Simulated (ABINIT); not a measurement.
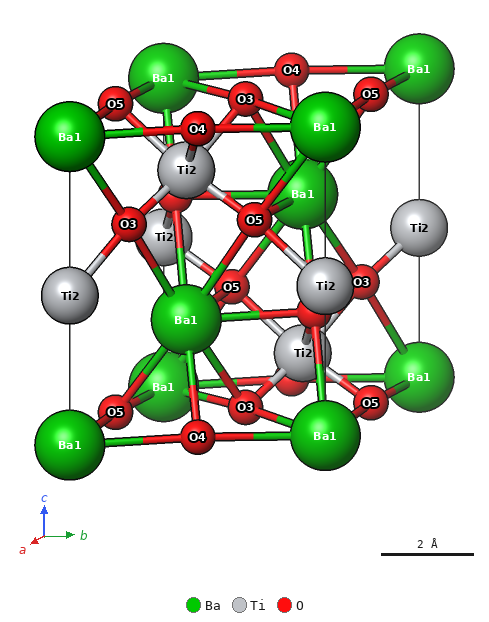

**Figure 1.** The structure as given in the input (ball-and-stick view of the cell 3 times as large as that of the calculation, set on its symmetry axes, seen slightly off an axis; atoms are numbered from 1 in the order of the input). An atom can appear more than once, as a periodic image.

## Run report: BaTiO₃, geometry relaxation (part 1 of 4)

BaTiO₃ (5 atoms in the cell), computed with Kohn-Sham DFT of a periodic cell, PBEsol, JTH PAW PBE v2.0, no spin polarisation (ABINIT 10.8.3).

The structure derives from an entry of the Crystallography Open Database.

Input
```
# Pseudopotentials
pp_dirpath "./"
pseudos "Ba.GGA_PBE-JTH.xml, Ti.GGA_PBE-JTH.xml, O.GGA_PBE-JTH.xml"

# Structure
acell 7.5668413483 7.5668413483 7.5668413483
rprim
     0.7061002468     0.4076671676     0.5789904333
    -0.7061002468     0.4076671676     0.5789904333
     0.0000000000    -0.8153343352     0.5789904333
ntypat 3
znucl 56 22 8
natom 5
typat 1 2 3 3 3
xred
     0.0000000000     0.0000000000     0.0000000000
     0.4845000000     0.4845000000     0.4845000000
     0.5086000000     0.0175000000     0.5086000000
     0.0175000000     0.5086000000     0.5086000000
     0.5086000000     0.5086000000     0.0175000000
chkprim 0
chksymtnons 0
tolsym 1.0e-6

# Plane-wave basis
ecut 23.0
pawecutdg 45.0
pawxcdev 0
pawovlp -1

# k points
kptopt 1
ngkpt 5 5 5
nshiftk 1
shiftk 0.0 0.0 0.0

# Exchange and correlation
ixc -116133

# Bands and occupations
nband 24
occopt 3
tsmear 0.05 eV

# SCF cycle
nstep 100
tolvrs 1.0e-9

# Output
iomode 3
prtwf 0
prtden 0
prteig 0
prtebands 0

# Relaxation
ionmov 2
ntime 60
tolmxf 0.0005
optcell 2
dilatmx 1.08
ecutsm 0.5
```

Machine: 1 thread of AMD EPYC (Zen 5), 64 GiB of memory available, shared host.

Command:
```bash
abinit run.abi > log 2>&1
```

The program's output
```
.Version 10.8.3 of ABINIT
 Symmetries : space group R3 m (#160); Bravais hR (rhombohedral)
================================================================================
 Values of the parameters that define the memory need of the present run
     intxc =       0    ionmov =       2      iscf =      17    lmnmax =      18
     lnmax =       6     mgfft =      36  mpssoang =       3    mqgrid =    3001
     natom =       5  nloc_mem =       2    nspden =       1   nspinor =       1
    nsppol =       1      nsym =       6    n1xccc =       1    ntypat =       3
    occopt =       3   xclevel =       2
       mpw =        2902          nfft =       46656          nkpt =          19
 PAW method is used; the additional fine FFT grid is defined by:
   mgfftf=        50    nfftf =    125000
================================================================================
================================================================================

--------------------------------------------------------------------------------
------------- Echo of variables that govern the present computation ------------
--------------------------------------------------------------------------------
 -outvars: echo values of preprocessed input variables --------
            acell      7.5668413483E+00  7.5668413483E+00  7.5668413483E+00 Bohr
              amu      1.37327000E+02  4.78800000E+01  1.59994000E+01
          chkprim           0
      chksymtnons           0
          dilatmx      1.08000000E+00
             ecut      2.30000000E+01 Hartree
           ecutsm      5.00000000E-01 Hartree
           ionmov           2
              ixc     -116133
         kptrlatt        5    0    0      0    5    0      0    0    5
          kptrlen      3.78342067E+01
            natom           5
            nband          24
            ngfft          36      36      36
          ngfftdg          50      50      50
             nkpt          19
            nstep         100
             nsym           6
            ntime          60
           ntypat           3
           occopt           3
          optcell           2
        pawecutdg      4.50000000E+01 Hartree
          pawovlp     -1.0000000000E+00
         pawxcdev           0
           prtden           0
        prtebands           0
           prteig           0
            prtwf           0
            rprim      7.0610024680E-01  4.0766716760E-01  5.7899043330E-01
                      -7.0610024680E-01  4.0766716760E-01  5.7899043330E-01
                       0.0000000000E+00 -8.1533433520E-01  5.7899043330E-01
          spgroup         160
           tolmxf      5.00000000E-04
           tolsym      1.00000000E-06
           tolvrs      1.00000000E-09
           tsmear      1.83746611E-03 Hartree
            typat      1  2  3  3  3
           useylm           1
           xangst      0.0000000000E+00  0.0000000000E+00  0.0000000000E+00
                       1.0939338586E-16  2.1729004658E-16  3.3697849399E+00
                       1.3885197404E+00 -8.0166224595E-01  2.3988417456E+00
                      -1.3885197404E+00 -8.0166224595E-01  2.3988417456E+00
                      -3.9676392794E-16  1.6033244919E+00  2.3988417456E+00
            xcart      0.0000000000E+00  0.0000000000E+00  0.0000000000E+00
                       2.0672353927E-16  4.1061867792E-16  6.3679706395E+00
                       2.6239220297E+00 -1.5149220903E+00  4.5331539186E+00
                      -2.6239220297E+00 -1.5149220903E+00  4.5331539186E+00
                      -7.4977516044E-16  3.0298441807E+00  4.5331539186E+00
             xred      0.0000000000E+00  0.0000000000E+00  0.0000000000E+00
                       4.8450000000E-01  4.8450000000E-01  4.8450000000E-01
                       5.0860000000E-01  1.7500000000E-02  5.0860000000E-01
                       1.7500000000E-02  5.0860000000E-01  5.0860000000E-01
                       5.0860000000E-01  5.0860000000E-01  1.7500000000E-02
            znucl       56.00000   22.00000    8.00000

================================================================================

 chkinp: Checking input parameters for consistency.

================================================================================
== DATASET  1 ==================================================================

--- !DatasetInfo
iteration_state: {dtset: 1, }
dimensions: {natom: 5, nkpt: 19, mband: 24, nsppol: 1, nspinor: 1, nspden: 1, mpw: 2902, }
cutoff_energies: {ecut:  23.0, pawecutdg:  45.0, }
electrons: {nelect:   4.00000000E+01, charge:   0.00000000E+00, occopt:   3.00000000E+00, tsmear:   1.83746611E-03, }
meta: {optdriver: 0, ionmov: 2, optcell: 2, iscf: 17, paral_kgb: 0, }
...

 Real(R)+Recip(G) space primitive vectors, cartesian coordinates (Bohr,Bohr^-1):
 R(1)=  5.3429485  3.0847528  4.3811288  G(1)=  0.0935813  0.0540292  0.0760839
 R(2)= -5.3429485  3.0847528  4.3811288  G(2)= -0.0935813  0.0540292  0.0760839
 R(3)=  0.0000000 -6.1695056  4.3811288  G(3)=  0.0000000 -0.1080584  0.0760839
 Unit cell volume ucvol=  4.3325005E+02 bohr^3
 Angles (23,13,12)=  8.98370000E+01  8.98370000E+01  8.98370000E+01 degrees

 Coarse grid specifications (used for wave-functions):

 getcut: wavevector=  0.0000  0.0000  0.0000  ngfft=  36  36  36
         ecut(hartree)=     26.827   => boxcut(ratio)=   2.04051

 Fine grid specifications (used for densities):

 getcut: wavevector=  0.0000  0.0000  0.0000  ngfft=  50  50  50
         ecut(hartree)=     52.488   => boxcut(ratio)=   2.02611

--- Pseudopotential description ------------------------------------------------
- pspini: atom type   1  psp file is ./Ba.GGA_PBE-JTH.xml
 Pseudopotential format is: paw10
 basis_size (lnmax)=  6 (lmn_size= 18), orbitals=   0   0   1   1   2   2
 Spheres core radius: rc_sph= 2.31518568
 Shapefunction is SIN type: shapef(r)=[sin(pi*r/rshp)/(pi*r/rshp)]**2
 Radius for shape functions =  1.90897922
 Compensation charge density is not taken into account in XC energy/potential

- pspini: atom type   2  psp file is ./Ti.GGA_PBE-JTH.xml
 Pseudopotential format is: paw10
 basis_size (lnmax)=  6 (lmn_size= 18), orbitals=   0   0   1   1   2   2
 Spheres core radius: rc_sph= 2.30802695
 Shapefunction is BESSEL type: shapef(r,l)=aa(1,l)*jl(q(1,l)*r)+aa(2,l)*jl(q(2,l)*r)
 Radius for shape functions =  2.01037111
 Compensation charge density is not taken into account in XC energy/potential

- pspini: atom type   3  psp file is ./O.GGA_PBE-JTH.xml
 Pseudopotential format is: paw10
 basis_size (lnmax)=  4 (lmn_size=  8), orbitals=   0   0   1   1
 Spheres core radius: rc_sph= 1.41465230
 Shapefunction is SIN type: shapef(r)=[sin(pi*r/rshp)/(pi*r/rshp)]**2
 Radius for shape functions =  1.20231231
 Compensation charge density is not taken into account in XC energy/potential

   4.03830477E+03                                ecore*ucvol(ha*bohr**3)
--------------------------------------------------------------------------------

================================================================================

=== [ionmov= 2] Broyden-Fletcher-Goldfarb-Shanno method (forces)
================================================================================

--- Iteration: ( 1/60) Internal Cycle: (1/1)
--------------------------------------------------------------------------------

---SELF-CONSISTENT-FIELD CONVERGENCE--------------------------------------------

--- !BeginCycle
iteration_state: {dtset: 1, itime: 1, icycle: 1, }
solver: {iscf: 17, nstep: 100, nline: 4, wfoptalg: 10, }
tolerances: {tolvrs: 1.00E-09, }
...

     iter   Etot(hartree)      deltaE(h)  residm     nres2
 ETOT  1  -131.54598201310    -1.315E+02 2.105E+00 4.715E+01
 ETOT  2  -133.07897239535    -1.533E+00 8.305E-02 1.070E+01
 ETOT  3  -133.07150124083     7.471E-03 4.303E-02 1.914E+00
 ETOT  4  -133.07168697655    -1.857E-04 6.063E-02 1.519E+00
 ETOT  5  -133.07022078735     1.466E-03 1.529E-02 4.321E-01
 ETOT  6  -133.06946904387     7.517E-04 1.838E-02 4.986E-03
 ETOT  7  -133.06953295868    -6.391E-05 1.393E-03 7.893E-04
 ETOT  8  -133.06953375536    -7.967E-07 3.301E-03 1.742E-04
 ETOT  9  -133.06953361930     1.361E-07 2.692E-04 7.080E-05
 ETOT 10  -133.06953349556     1.237E-07 2.110E-04 4.652E-07
 ETOT 11  -133.06953350740    -1.183E-08 1.026E-04 3.527E-07
 ETOT 12  -133.06953350730     9.672E-11 1.376E-04 1.346E-07
 ETOT 13  -133.06953350717     1.318E-10 3.952E-05 1.788E-08
 ETOT 14  -133.06953350713     3.271E-11 5.742E-05 8.244E-10

 At SCF step   14       nres2   =  8.24E-10 < tolvrs=  1.00E-09 =>converged.

 Cartesian components of stress tensor (hartree/bohr^3)
  sigma(1 1)= -1.39197567E-05  sigma(3 2)=  0.00000000E+00
  sigma(2 2)= -1.39197604E-05  sigma(3 1)=  0.00000000E+00
  sigma(3 3)= -7.10528054E-06  sigma(2 1)=  0.00000000E+00

--- !ResultsGS
iteration_state: {dtset: 1, itime: 1, icycle: 1, }
comment   : Summary of ground state results
lattice_vectors:
- [  5.3429485,   3.0847528,   4.3811288, ]
- [ -5.3429485,   3.0847528,   4.3811288, ]
- [  0.0000000,  -6.1695056,   4.3811288, ]
lattice_lengths: [   7.56684,    7.56684,    7.56684, ]
lattice_angles: [ 89.837,  89.837,  89.837, ] # degrees, (23, 13, 12)
lattice_volume:   4.3325005E+02
convergence: {deltae:  3.271E-11, res2:  8.244E-10, residm:  5.742E-05, diffor: null, }
etotal    :  -1.33069534E+02
entropy   :   0.00000000E+00
fermie    :   1.87744977E-01
cartesian_stress_tensor: # hartree/bohr^3
- [ -1.39197567E-05,   0.00000000E+00,   0.00000000E+00, ]
- [  0.00000000E+00,  -1.39197604E-05,   0.00000000E+00, ]
- [  0.00000000E+00,   0.00000000E+00,  -7.10528054E-06, ]
pressure_GPa:   3.4270E-01
xred      :
- [  0.0000E+00,   0.0000E+00,   0.0000E+00, Ba]
- [  4.8450E-01,   4.8450E-01,   4.8450E-01, Ti]
- [  5.0860E-01,   1.7500E-02,   5.0860E-01,  O]
- [  1.7500E-02,   5.0860E-01,   5.0860E-01,  O]
- [  5.0860E-01,   5.0860E-01,   1.7500E-02,  O]
cartesian_forces: # hartree/bohr
- [  9.66483957E-20,  -5.48245929E-20,  -2.61046775E-03, ]
- [  2.01014691E-20,  -9.46018536E-20,   2.78863096E-03, ]
- [  1.69664708E-03,  -9.79559650E-04,  -5.93877339E-05, ]
- [ -1.69664708E-03,  -9.79559650E-04,  -5.93877339E-05, ]
- [ -4.35186357E-20,   1.95911930E-03,  -5.93877339E-05, ]
force_length_stats: {min:   1.96001922E-03, max:   2.78863096E-03, mean:   2.25583127E-03, }
...

 Integrated electronic density in atomic spheres:
 ------------------------------------------------
 Atom  Sphere_radius  Integrated_density
    1        2.31519          6.54381870
    2        2.30803         10.38799290
    3        1.41465          4.54472074
    4        1.41465          4.54472074
    5        1.41465          4.54472074

---OUTPUT-----------------------------------------------------------------------

 Cartesian coordinates (xcart) [bohr]
  0.00000000000000E+00  0.00000000000000E+00  0.00000000000000E+00
  2.06723539268495E-16  4.10618677921224E-16  6.36797063952701E+00
  2.62392202972811E+00 -1.51492209032677E+00  4.53315391862304E+00
 -2.62392202972811E+00 -1.51492209032677E+00  4.53315391862304E+00
 -7.49775160438360E-16  3.02984418065353E+00  4.53315391862304E+00
 Reduced coordinates (xred)
  0.00000000000000E+00  0.00000000000000E+00  0.00000000000000E+00
  4.84500000000000E-01  4.84500000000000E-01  4.84500000000000E-01
  5.08600000000000E-01  1.75000000000000E-02  5.08600000000000E-01
  1.75000000000000E-02  5.08600000000000E-01  5.08600000000000E-01
  5.08600000000000E-01  5.08600000000000E-01  1.75000000000000E-02
 Cartesian forces (fcart) [Ha/bohr]; max,rms= 2.78863E-03 1.31950E-03 (free atoms)
  9.66483957252245E-20 -5.48245928530283E-20 -2.61046775436000E-03
  2.01014691303136E-20 -9.46018535520658E-20  2.78863095597933E-03
  1.69664708252240E-03 -9.79559649729622E-04 -5.93877338731076E-05
 -1.69664708252240E-03 -9.79559649729622E-04 -5.93877338731076E-05
 -4.35186357332464E-20  1.95911929945924E-03 -5.93877338731079E-05
 Gradient of E wrt nuclear positions in reduced coordinates (gred)
  1.14367953320925E-02  1.14367953320925E-02  1.14367953320925E-02
 -1.22173512570708E-02 -1.22173512570708E-02 -1.22173512570708E-02
 -5.78321339730677E-03  1.23469827195919E-02 -5.78321339730677E-03
  1.23469827195919E-02 -5.78321339730677E-03 -5.78321339730677E-03
 -5.78321339730678E-03 -5.78321339730678E-03  1.23469827195919E-02
 Scale of Primitive Cell (acell) [bohr]
  7.56684134830000E+00  7.56684134830000E+00  7.56684134830000E+00
 Real space primitive translations (rprimd) [bohr]
  5.34294854353108E+00  3.08475278014003E+00  4.38112875096457E+00
 -5.34294854353108E+00  3.08475278014003E+00  4.38112875096457E+00
  0.00000000000000E+00 -6.16950556028005E+00  4.38112875096457E+00
 Unitary Cell Volume (ucvol) [Bohr^3]=  4.33250051065388E+02
 Angles (23,13,12)= [degrees]
  8.98370000039127E+01  8.98370000039127E+01  8.98369999989783E+01
 Lengths [Bohr]
  7.56684134800848E+00  7.56684134800848E+00  7.56684134833385E+00
 Stress tensor in cartesian coordinates (strten) [Ha/bohr^3]
 -1.39197567289896E-05  0.00000000000000E+00  0.00000000000000E+00
  0.00000000000000E+00 -1.39197604374884E-05  0.00000000000000E+00
  0.00000000000000E+00  0.00000000000000E+00 -7.10528054202741E-06
 Total energy (etotal) [Ha]= -1.33069533507135E+02

--- Iteration: ( 2/60) Internal Cycle: (1/1)
--------------------------------------------------------------------------------

---SELF-CONSISTENT-FIELD CONVERGENCE--------------------------------------------

--- !BeginCycle
iteration_state: {dtset: 1, itime: 2, icycle: 1, }
solver: {iscf: 17, nstep: 100, nline: 4, wfoptalg: 10, }
tolerances: {tolvrs: 1.00E-09, }
...

     iter   Etot(hartree)      deltaE(h)  residm     nres2
 ETOT  1  -133.06992446253    -1.331E+02 3.732E-04 7.575E-02
 ETOT  2  -133.06958831700     3.361E-04 1.057E-05 8.861E-03
 ETOT  3  -133.06957566594     1.265E-05 1.538E-04 9.917E-03
 ETOT  4  -133.06955988397     1.578E-05 1.644E-05 2.658E-04
 ETOT  5  -133.06956038584    -5.019E-07 1.976E-05 4.728E-05
 ETOT  6  -133.06956040379    -1.795E-08 1.968E-05 1.051E-05
 ETOT  7  -133.06956042559    -2.180E-08 4.554E-05 4.728E-06
 ETOT  8  -133.06956040750     1.809E-08 1.445E-05 4.355E-07
 ETOT  9  -133.06956040679     7.077E-10 5.804E-05 2.494E-08
 ETOT 10  -133.06956040678     1.700E-11 1.290E-05 1.308E-08
 ETOT 11  -133.06956040676     1.819E-11 7.425E-05 1.196E-09
 ETOT 12  -133.06956040676     3.979E-13 1.210E-05 6.632E-10

 At SCF step   12       nres2   =  6.63E-10 < tolvrs=  1.00E-09 =>converged.

 Cartesian components of stress tensor (hartree/bohr^3)
  sigma(1 1)= -3.82582525E-06  sigma(3 2)=  0.00000000E+00
  sigma(2 2)= -3.82582895E-06  sigma(3 1)=  0.00000000E+00
  sigma(3 3)=  6.58109275E-07  sigma(2 1)=  0.00000000E+00
```

Run time: the PBEsol cell relaxation behind this (5 atoms in its input) took 3 min on one thread of AMD EPYC 9R45 (Zen 5). The machine was shared with other jobs, which can slow a run.
